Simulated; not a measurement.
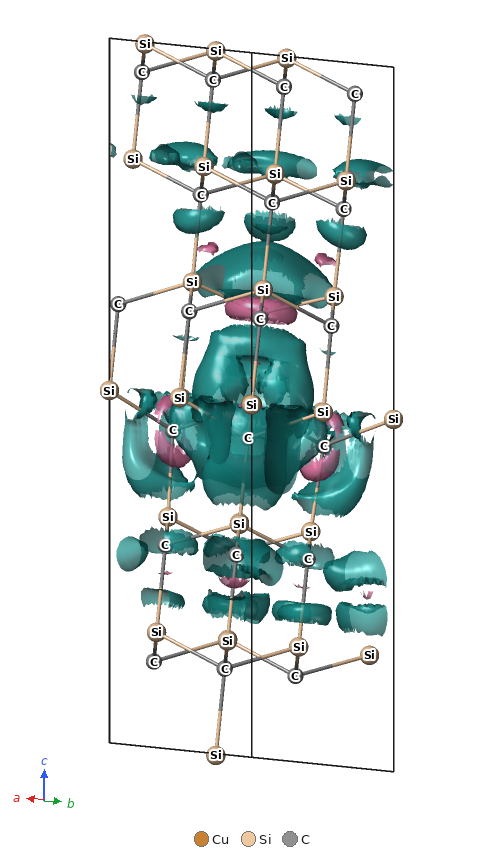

*Cu on a silicon site in SiC (48-site supercell, charge −1 at the neutral defect's positions). Change of density from the neutral defect, for each electron added, positive where density is gained: teal surfaces at +0.006 and pink ones at −0.006 1/Å³, in the supercell (defect at the centre) seen along [110] (the regions close to the nuclei are left out). Cores are masked to 0.9 Å (Cu), 0.8 Å (Si) and 0.6 Å (C).*

Host space group Cmc2_1; k mesh 2×2×2, Gaussian smearing of 0.05 eV; spin-polarised; the charge is compensated by a uniform background, with no correction for the cell's size. Periodic copies of the defect are only 6.2 Å apart, so its states may overlap. The defect started at one place with small seeded moments; other sites and spin states weren't tried.

Computed with an electronic-structure code, DFT PBE, scalar-relativistic, plane waves, PAW.

In a PAW calculation such maps are meaningful between the atoms, not at the nuclei.

### Where does the charge come from or go?

The map is the change of the whole density, so it holds the host's screening as well as the carrier: about 20 % of it stands above the even share that like atoms far from the site hold, and about 35 % lies on the five atoms within 2.1 Å of the site, out of 48. The largest shares are on four C atoms 2.0 Å from the site (30 % together) and the Cu atom at the site (under 10 %).
Shares are sums over atomic cells sized by the Bader volumes.
The moment goes from 0.5 to 0.5 μB; a value that isn't whole means levels partly filled, by the smearing or over the k-points.
The charged cell has no gap at its Fermi level and the moment changes by less than the charge: the charge is exchanged largely with partly filled bands or levels, so in this small cell it isn't a clean charge state of the defect, whatever the isolated defect does.
The neutral cell has no gap at its Fermi level: its highest electrons sit in a partly filled band, so moments needn't be whole; PBE's narrow gaps, its spreading of carriers and the small cell can add to this.

Cost: 4 timed runs behind this (inputs of 48 atoms) needed 5.5 s to 3.7 min of wall time each, on 4 threads of Arm Neoverse V1. Launch command: `dft run input.yaml --threads 4 --pin off --max-ram 10240MiB --backend cpu --events-out ev --progress --plain --runs-dir out`. The machines were shared, so the times are rough. The program was a development build.
